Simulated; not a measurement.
**Geometry relaxation, with input and output: CH6Si14 (part 5 of 5)**

Continued. System: CH6Si14 (slab, 42 atoms in the cell). Method: DFT PBE+D3(BJ), scalar-relativistic, plane waves, PAW, no spin polarisation; cutoff 420 eV, 4×4×1 k-mesh, Gaussian smearing of 0.05 eV. The structure derives from an entry of the Crystallography Open Database. The input holds or restrains some coordinates.

Trajectory as extended XYZ, continued
```
42
Lattice="7.6672 0.0000 0.0000 0.0000 7.6672 0.0000 0.0000 0.0000 28.3426" Properties=species:S:1:pos:R:3:forces:R:3 step=26 energy=-18496.64246
H     3.8336    2.6170    8.5000   -0.0005   0.4629  -0.0818
H     3.8336    5.0502    8.5000   -0.0067  -0.4618  -0.0810
H     3.8336    6.4506    8.5000    0.0003   0.4620  -0.0806
H     3.8336    1.2166    8.5000    0.0018  -0.4621  -0.0808
H     0.0000    5.0502    8.5000   -0.0032  -0.4709  -0.0925
H     0.0000    2.6170    8.5000    0.0061   0.4694  -0.0917
H     0.0000    1.2166    8.5000    0.0054  -0.4705  -0.0939
H     0.0000    6.4506    8.5000   -0.0067   0.4695  -0.0904
Si    3.8336    3.8336    9.3603    0.0090  -0.0041   0.2555
Si    3.8336    0.0000    9.3603   -0.0025   0.0010   0.2551
Si    0.0000    3.8336    9.3603   -0.0038   0.0060   0.2089
Si    0.0000    0.0000    9.3603    0.0034   0.0045   0.2083
Si    5.7504    3.8336   10.7157    0.1336  -0.0002  -0.0719
Si    5.7504    0.0000   10.7157    0.1498  -0.0109  -0.0661
Si    1.9168    3.8336   10.7157   -0.1530  -0.0014  -0.0690
Si    1.9168    0.0000   10.7157   -0.1503   0.0030  -0.0750
Si    5.7504    5.7504   12.0711    0.4514  -0.0064  -0.0420
Si    5.7504    1.9168   12.0711    0.3119   0.0311   0.0251
Si    1.9168    5.7504   12.0711   -0.3393   0.0063  -0.0031
Si    1.9168    1.9168   12.0711   -0.4086  -0.0268   0.0717
Si    0.0048    5.7462   13.4951    0.0004   0.0003  -0.0006
Si   -0.0116    1.9126   13.5006    0.0009  -0.0002  -0.0002
Si    3.8404    5.7634   13.3559   -0.0001  -0.0001   0.0004
Si    3.8308    1.9238   13.3675   -0.0011   0.0008  -0.0016
Si   -0.0316   -0.0103   14.9091    0.0001  -0.0001  -0.0004
Si   -0.0037    3.8335   14.9119    0.0001   0.0003  -0.0002
Si    3.8074    0.0066   14.6732    0.0000  -0.0008  -0.0036
Si    3.8353    3.8501   14.6640   -0.0024   0.0011  -0.0018
Si    1.9958    0.0920   16.1456   -0.0018  -0.0019  -0.0008
Si    2.0344    3.7322   16.1524    0.0004  -0.0008  -0.0027
Si    5.6261   -0.1641   16.2018    0.0011  -0.0017   0.0026
Si    5.6450    3.9293   16.1795    0.0008   0.0004   0.0002
Si    2.5130    1.9109   17.6036    0.0006   0.0006  -0.0011
Si    2.7304    5.7812   17.1992    0.0068   0.0002   0.0014
Si    4.7680    1.8868   16.9136    0.0004   0.0014   0.0016
Si    5.1437    5.6998   17.7193   -0.0010  -0.0002  -0.0006
C     2.2161   -1.5443   19.2984   -0.0170  -0.0055  -0.0138
C     1.2291   -2.3640   18.7706    0.0146   0.0062   0.0072
H     3.0251   -1.9619   19.8957    0.0049  -0.0035   0.0037
H     2.1112   -0.4549   19.2967    0.0010   0.0066   0.0035
H     1.2445   -3.4416   18.9473   -0.0023  -0.0057   0.0031
H     0.3135   -1.9485   18.3405   -0.0044   0.0022  -0.0007
```

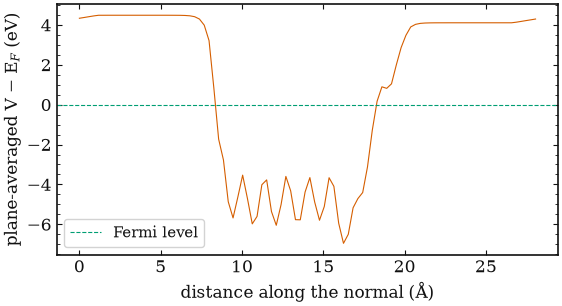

Figure 1. Plane average of the electrostatic potential energy of an electron across the cell, from the Fermi level. The vacuum level lies 4.11 eV above the Fermi level on the upper side and 4.48 eV on the lower.

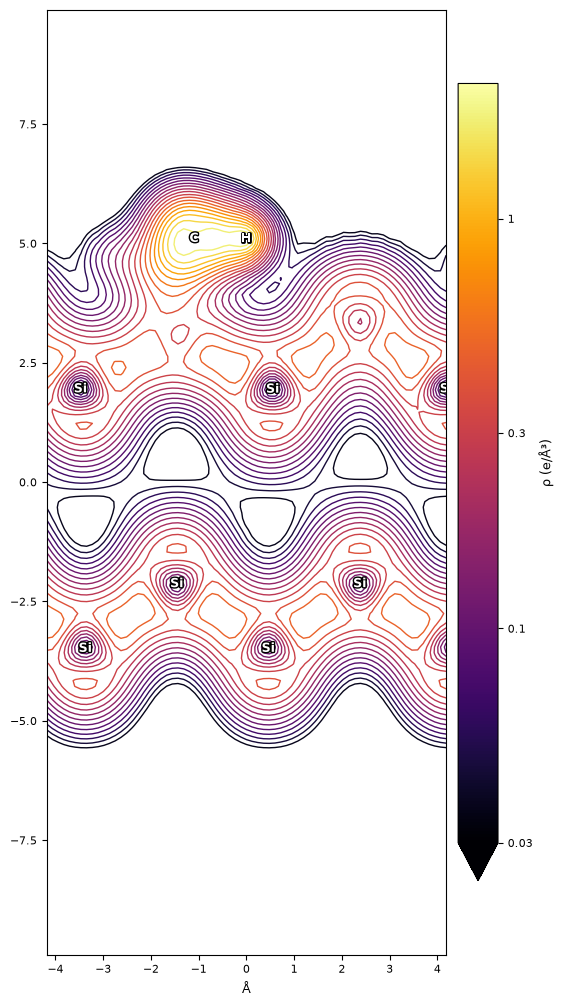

Figure 2. Valence electron density on the (100) plane of the calculation cell, a cut from vacuum to vacuum. The section cuts through Si, C and H sites. C–H (1.09 Å): the density is about 2 e/Å³ at the midpoint. Si–Si (2.35 Å): ρ at the midpoint is about 0.57 e/Å³, a local maximum along the line. The density dies away to nearly zero in the vacuum. The fields are those of the smooth PAW valence density.

Key numbers

```csv
quantity,value
outcome,converged under the restraints of the input
electrons treated,132
free energy,−18496.6425 eV
"vacuum level above the Fermi level, top face",4.11 eV
"vacuum level above the Fermi level, bottom face",4.48 eV
Fermi energy,−0.506 eV
gap on the k-point mesh,0.69 eV
final volume,1666.14 Å³
vacuum level above the Fermi level (upper face),4.11 eV
"largest force (length of the vector) at the end, held atoms and coordinates included",0.480 eV/Å
wall time,29 min (CPU time 3.8 h)
peak memory,5.8 GiB
```

Notes on the run: the exchange-correlation potential is rough where the density is thin.
